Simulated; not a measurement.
# CoO: a changed input and its effect

System: CoO (I4/mmm, 2 atoms in the cell).
Method of the first run: DFT PBEsol, scalar-relativistic, plane waves, PAW, spin-polarised.

The structure derives from an entry of the Crystallography Open Database. Text and figures count atoms from 1; the logs count them from 0 in places.

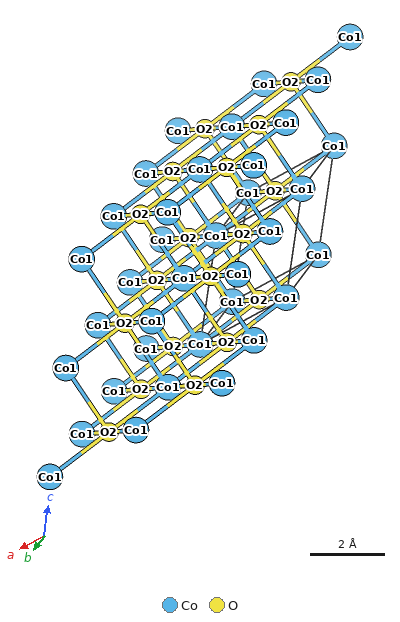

**Figure 1.** The input geometry (ball-and-stick view of the cell of the calculation, repeated 2 × 3 × 2, seen at an oblique angle; atoms are numbered from 1 in the order of the input). An atom can appear more than once, as a periodic image.

### Input file, the first run
```yaml
crystal:
  lattice:
    - [-1.5080001529, 1.5080001529, 2.1072499549]
    - [1.5080001529, -1.5080001529, 2.1072499549]
    - [1.5080001529, 1.5080001529, -2.1072499549]
  atoms:
    - { symbol: Co, position: [0.0, 0.0, 0.0], spin: 2.74 }
    - { symbol: O, position: [0.5, 0.5, 0.0], spin: 0.38 }
basis:
  ecutwfc: 420
kpoints:
  mp_grid: { grid: [8, 8, 8] }
hamiltonian:
  xc: pbesol
scf:
  occupations: { method: gaussian, width: 0.1 }
output:
  forces: true
  stress: true
  eigenvalues: true
  populations: true
magnetization:
  spin_polarized: true
```

Launched with:
```bash
dft run input.yaml --threads 1 --pin off --max-ram 2560MiB --backend cpu --events-out ev --progress --plain --runs-dir out
```

Hardware: 1 thread of Intel Xeon @ 2.50GHz (Skylake/Cascade Lake), 189 GiB of memory available, shared host.

### Output, shortened to warnings, some set-up lines, iterations and results (the first run)
```
Basis set: ecut = 420 eV, 339 PW (Γ), exchange–correlation on 48×48×48 points (8 copies of the dense FFT grid, shifted against one another)
Symmetry: 16 space group operations
k-points: 59 of 512
Initial density: superposition of atomic densities (chi_scale 0.1, normalization cell, long waves kept (reshape's long-wave potential 0.00 eV rms))
[...]
SCF iter   1: F=—  HF=-5651.348172 eV  |F-HF|=—  |Δ(HF+E_count)|=         —  Δρ=1.81e-1 (↑8.21e-2 ↓1.81e-1)  dr2=8.15e0  dr2_m=1.09e0  M=1.971 μB ∫|m|=1.971 μB  β_m=0.30  …
SCF iter   2: F=—  HF=-5651.211205 eV  |F-HF|=—  |Δ(HF+E_count)|=   1.37e-1  Δρ=7.45e-2 (↑3.98e-2 ↓7.45e-2)  dr2=1.64e0  dr2_m=2.28e-1  M=2.196 μB ∫|m|=2.197 μB  β_m=0.40  …
SCF iter   3: F=—  HF=-5651.545434 eV  |F-HF|=—  |Δ(HF+E_count)|=   3.34e-1  Δρ=4.32e-2 (↑3.45e-2 ↓4.32e-2)  dr2=9.92e-2  dr2_m=2.07e-1  M=2.718 μB ∫|m|=2.723 μB  β_m=0.45  …
SCF iter   4: F=—  HF=-5651.888359 eV  |F-HF|=—  |Δ(HF+E_count)|=   3.43e-1  Δρ=5.12e-2 (↑2.44e-2 ↓5.12e-2)  dr2=1.98e-1  dr2_m=1.94e-1  M=2.837 μB ∫|m|=2.845 μB  β_m=0.72  …
SCF iter   5: F=—  HF=-5652.213444 eV  |F-HF|=—  |Δ(HF+E_count)|=   3.25e-1  Δρ=1.94e-2 (↑1.94e-2 ↓1.62e-2)  dr2=5.07e-2  dr2_m=4.33e-2  M=2.912 μB ∫|m|=2.924 μB  β_m=0.76  …
SCF iter   6: F=—  HF=-5652.261491 eV  |F-HF|=—  |Δ(HF+E_count)|=   4.80e-2  Δρ=6.53e-3 (↑6.53e-3 ↓2.99e-3)  dr2=4.13e-3  dr2_m=2.77e-3  M=2.897 μB ∫|m|=2.912 μB  β_m=0.77  …
SCF iter   7: F=—  HF=-5652.263393 eV  |F-HF|=—  |Δ(HF+E_count)|=   1.90e-3  Δρ=2.42e-3 (↑2.28e-3 ↓2.42e-3)  dr2=2.17e-3  dr2_m=8.07e-5  M=2.911 μB ∫|m|=2.927 μB  β_m=0.89  …
SCF iter   8: F=—  HF=-5652.263328 eV  |F-HF|=—  |Δ(HF+E_count)|=   6.55e-5  Δρ=5.27e-4 (↑5.27e-4 ↓2.76e-4)  dr2=2.43e-5  dr2_m=2.00e-5  M=2.913 μB ∫|m|=2.929 μB  β_m=0.94  …
SCF iter   9: F=—  HF=-5652.263336 eV  |F-HF|=—  |Δ(HF+E_count)|=   8.10e-6  Δρ=6.94e-5 (↑6.94e-5 ↓2.99e-5)  dr2=4.30e-7  dr2_m=2.04e-7  M=2.914 μB ∫|m|=2.930 μB  β_m=0.97  …
SCF iter  10: F=—  HF=-5652.263336 eV  |F-HF|=—  |Δ(HF+E_count)|=   2.44e-8  Δρ=4.76e-5 (↑1.86e-5 ↓4.76e-5)  dr2=1.00e-7  dr2_m=1.49e-7  M=2.914 μB ∫|m|=2.930 μB  β_m=0.99  …
SCF iter  11: F=—  HF=-5652.263336 eV  |F-HF|=—  |Δ(HF+E_count)|=   7.08e-8  Δρ=1.74e-5 (↑1.34e-5 ↓1.74e-5)  dr2=2.90e-8  dr2_m=1.76e-8  M=2.914 μB ∫|m|=2.930 μB  β_m=0.99  …
SCF iter  12: F=-5652.263336 eV  HF=-5652.263336 eV  |F-HF|=2.17e-9  |Δ(HF+E_count)|=   1.27e-8  Δρ=1.17e-5 (↑1.43e-6 ↓1.17e-5)  dr2=6.64e-9  dr2_m=5.58e-9  M=2.914 μB …
SCF 1 converged in 12 iterations: F = -5652.263336 eV  dr2 = 6.64e-9
SCF converged after 12 iterations
Magnetization: 2.9139 μB (12.9569 up, 10.0431 down)
Absolute magnetization: 2.9300 μB (∫|ρ↑−ρ↓|, with the PAW one-centre terms)
Spin contamination: 0.0082 ħ² per cell (⟨S²⟩ above its minimum at these occupations)
Per-site moments (μB) at R_I (Å): [(2.463481870674655, 0.8692406063962499), (0.32778928218758535, 0.8692406063962499)]
Free energy (F): -5652.263336 eV
Harris-Foulkes:  -5652.263336 eV  (|F-HF|=2.17e-9)
Internal energy: -5652.242623 eV  (E = F + TS)
E sigma→0 (E₀):  -5652.252980 eV
Entropy (-TS):   -0.020712 eV (-10.356 meV/atom)
Fermi energy:    13.975044 eV
--- Per-component energies (eV) ---
  E_band       = -303.764662
  E_kinetic    = 616.846379
  E_local      = -3419.740847  (includes V_loc(G=0)·N_el)
  E_nonlocal   = 515.692510
  E_hartree    = 1401.148293
  E_xc         = -226.204684
  E_vxc        = -292.215522  (∫ρ·V_xc dr)
  E_paw        = -1638.220284  (= ΣΔE_a)
  E_vpaw       = -526.648455  (= ΣTr[D̂ρ^β])
  E_aug_tail   = 0.002443  (compensation charges beyond the density's cutoff)
  E_ewald      = -2901.990140
  E_core_change = 0.223707  (= ΣΔE_core)
  E_smearing   = -0.020712  (= −TS)
  E_closure    = 0.000000  (closes the sum)
  Σ components = -5652.263336   (vs F -5652.263336, Δ=0.00e0)
--- Forces (eV/Å), atoms counted from 1 ---
  atom   1  Co     0.00000000    -0.00000000     0.00000000
  atom   2  O     -0.00000000     0.00000000     0.00000000
  max |Σ_I F_I| component: 1.54e-31 eV/Å
--- Stress (GPa, compression-positive) ---
       -9.585202       0.000000       0.000000
        0.000000      -9.585202       0.000000
        0.000000      -0.000000      -9.519669
  P = ⅓ Tr σ = -9.5634 GPa (-95.634 kbar)
--- Löwdin populations: 2 sites ---
  site symbol       q [e]    m [muB]
     0     Co     15.9255     2.5059
     1      O      6.9463     0.4142
  spilling = 0.005574 (of n_electrons = 23.000000)
```

For the second run the input was changed thus:
```diff
-    - { symbol: Co, position: [0.0, 0.0, 0.0], spin: 2.74 }
-    - { symbol: O, position: [0.5, 0.5, 0.0], spin: 0.38 }
+    - { symbol: Co, position: [0.0, 0.0, 0.0], spin: 3.0 }
+    - { symbol: O, position: [0.5, 0.5, 0.0] }
```

What does this change do to the results?

The energy is the same within 0.01 meV per atom. The number of SCF iterations is the same.

### Output, shortened to warnings, some set-up lines, iterations and results (the second run)
```
Basis set: ecut = 420 eV, 339 PW (Γ), exchange–correlation on 48×48×48 points (8 copies of the dense FFT grid, shifted against one another)
Symmetry: 16 space group operations
k-points: 59 of 512
Initial density: superposition of atomic densities (chi_scale 0.1, normalization cell, long waves kept (reshape's long-wave potential 0.00 eV rms))
[...]
SCF iter   1: F=—  HF=-5651.506622 eV  |F-HF|=—  |Δ(HF+E_count)|=         —  Δρ=1.84e-1 (↑4.95e-2 ↓1.84e-1)  dr2=6.19e0  dr2_m=1.30e0  M=2.099 μB ∫|m|=2.099 μB  β_m=0.30  …
SCF iter   2: F=—  HF=-5651.999172 eV  |F-HF|=—  |Δ(HF+E_count)|=   4.93e-1  Δρ=4.55e-2 (↑2.97e-2 ↓4.55e-2)  dr2=4.63e-1  dr2_m=1.09e-1  M=2.774 μB ∫|m|=2.775 μB  β_m=0.32  …
SCF iter   3: F=—  HF=-5652.179652 eV  |F-HF|=—  |Δ(HF+E_count)|=   1.80e-1  Δρ=3.29e-2 (↑2.33e-2 ↓3.29e-2)  dr2=6.42e-2  dr2_m=8.90e-2  M=2.883 μB ∫|m|=2.886 μB  β_m=0.59  …
SCF iter   4: F=—  HF=-5652.226536 eV  |F-HF|=—  |Δ(HF+E_count)|=         —  Δρ=1.81e-2 (↑7.21e-3 ↓1.81e-2)  dr2=7.00e-2  dr2_m=1.57e-2  M=2.831 μB ∫|m|=2.839 μB  β_m=0.59  …
SCF iter   5: F=—  HF=-5652.253693 eV  |F-HF|=—  |Δ(HF+E_count)|=   2.72e-2  Δρ=2.42e-2 (↑1.40e-2 ↓2.42e-2)  dr2=1.20e-1  dr2_m=2.39e-2  M=2.936 μB ∫|m|=2.948 μB  β_m=0.46  …
SCF iter   6: F=—  HF=-5652.248515 eV  |F-HF|=—  |Δ(HF+E_count)|=   5.18e-3  Δρ=8.69e-3 (↑7.43e-3 ↓8.69e-3)  dr2=9.25e-3  dr2_m=7.98e-3  M=2.903 μB ∫|m|=2.915 μB  β_m=0.47  …
SCF iter   7: F=—  HF=-5652.262402 eV  |F-HF|=—  |Δ(HF+E_count)|=   1.39e-2  Δρ=6.30e-3 (↑2.06e-3 ↓6.30e-3)  dr2=3.96e-3  dr2_m=1.71e-3  M=2.903 μB ∫|m|=2.917 μB  β_m=0.55  …
SCF iter   8: F=—  HF=-5652.263330 eV  |F-HF|=—  |Δ(HF+E_count)|=   9.28e-4  Δρ=1.44e-3 (↑1.09e-3 ↓1.44e-3)  dr2=9.79e-5  dr2_m=2.63e-4  M=2.913 μB ∫|m|=2.929 μB  β_m=0.76  …
SCF iter   9: F=—  HF=-5652.263308 eV  |F-HF|=—  |Δ(HF+E_count)|=   2.23e-5  Δρ=3.54e-4 (↑2.45e-4 ↓3.54e-4)  dr2=1.75e-5  dr2_m=1.17e-5  M=2.914 μB ∫|m|=2.930 μB  β_m=0.77  …
SCF iter  10: F=—  HF=-5652.263335 eV  |F-HF|=—  |Δ(HF+E_count)|=   2.70e-5  Δρ=7.69e-5 (↑4.62e-5 ↓7.69e-5)  dr2=1.49e-6  dr2_m=1.94e-7  M=2.914 μB ∫|m|=2.930 μB  β_m=0.88  …
SCF iter  11: F=—  HF=-5652.263336 eV  |F-HF|=—  |Δ(HF+E_count)|=   1.13e-6  Δρ=1.69e-5 (↑2.65e-6 ↓1.69e-5)  dr2=1.15e-8  dr2_m=1.40e-8  M=2.914 μB ∫|m|=2.930 μB  β_m=0.94  …
SCF iter  12: F=-5652.263336 eV  HF=-5652.263336 eV  |F-HF|=3.25e-9  |Δ(HF+E_count)|=   2.33e-8  Δρ=4.06e-6 (↑2.99e-6 ↓4.06e-6)  dr2=3.42e-9  dr2_m=8.93e-10  M=2.914 μB …
SCF 1 converged in 12 iterations: F = -5652.263336 eV  dr2 = 3.42e-9
SCF converged after 12 iterations
Magnetization: 2.9139 μB (12.9570 up, 10.0430 down)
Absolute magnetization: 2.9300 μB (∫|ρ↑−ρ↓|, with the PAW one-centre terms)
Spin contamination: 0.0082 ħ² per cell (⟨S²⟩ above its minimum at these occupations)
Per-site moments (μB) at R_I (Å): [(2.4635130208683957, 0.8692406063962499), (0.3277990672931831, 0.8692406063962499)]
Free energy (F): -5652.263336 eV
Harris-Foulkes:  -5652.263336 eV  (|F-HF|=3.25e-9)
Internal energy: -5652.242623 eV  (E = F + TS)
E sigma→0 (E₀):  -5652.252980 eV
Entropy (-TS):   -0.020712 eV (-10.356 meV/atom)
Fermi energy:    13.975056 eV
--- Per-component energies (eV) ---
  E_band       = -303.765011
  E_kinetic    = 616.846625
  E_local      = -3419.739760  (includes V_loc(G=0)·N_el)
  E_nonlocal   = 515.692205
  E_hartree    = 1401.147151
  E_xc         = -226.204742
  E_vxc        = -292.215596  (∫ρ·V_xc dr)
  E_paw        = -1638.220112  (= ΣΔE_a)
  E_vpaw       = -526.647808  (= ΣTr[D̂ρ^β])
  E_aug_tail   = 0.002443  (compensation charges beyond the density's cutoff)
  E_ewald      = -2901.990140
  E_core_change = 0.223707  (= ΣΔE_core)
  E_smearing   = -0.020712  (= −TS)
  E_closure    = -0.000000  (closes the sum)
  Σ components = -5652.263336   (vs F -5652.263336, Δ=0.00e0)
--- Forces (eV/Å), atoms counted from 1 ---
  atom   1  Co    -0.00000000     0.00000000    -0.00000000
  atom   2  O     -0.00000000    -0.00000000     0.00000000
  max |Σ_I F_I| component: 3.94e-31 eV/Å
--- Stress (GPa, compression-positive) ---
       -9.584826       0.000000       0.000000
        0.000000      -9.584826       0.000000
       -0.000000       0.000000      -9.519882
  P = ⅓ Tr σ = -9.5632 GPa (-95.632 kbar)
--- Löwdin populations: 2 sites ---
  site symbol       q [e]    m [muB]
     0     Co     15.9254     2.5059
     1      O      6.9464     0.4142
  spilling = 0.005574 (of n_electrons = 23.000000)
```

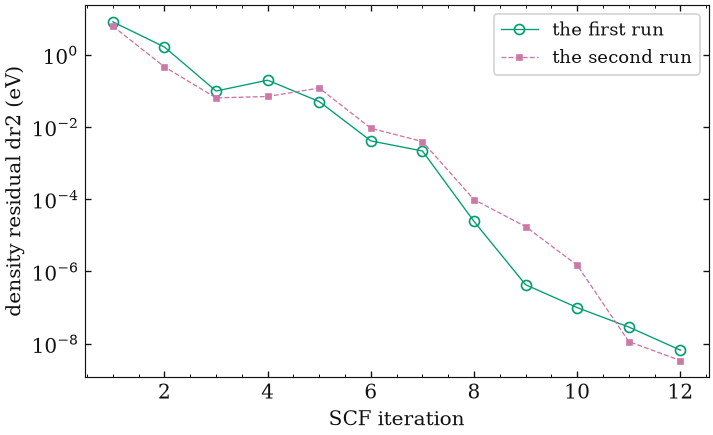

**Figure 2.** Convergence of the two runs: density residual dr2 against the SCF iteration. The first run takes 12 iterations in all, and the second run takes 12.

### The two runs side by side

```tsv
quantity	the first run	the second run
outcome	converged	converged
free energy per atom (eV)	−2826.1317	−2826.1317
energy per atom, smearing taken to zero (eV)	−2826.1265	−2826.1265
gap on the mesh (eV)	0.00	0.00
net moment of the cell (μB)	2.91	2.91
absolute moment of the cell (μB)	2.93	2.93
pressure (GPa)	−9.56	−9.56
largest force (eV/Å)	0.000	0.000
SCF iterations	12	12
irreducible k-points	59	59
plane waves at Γ	339	339
wall time (shared host)	9.6 s	9.4 s
```

For both runs: The cell is under a tension of 9.6 GPa at this level, so it is not at its volume of zero pressure.
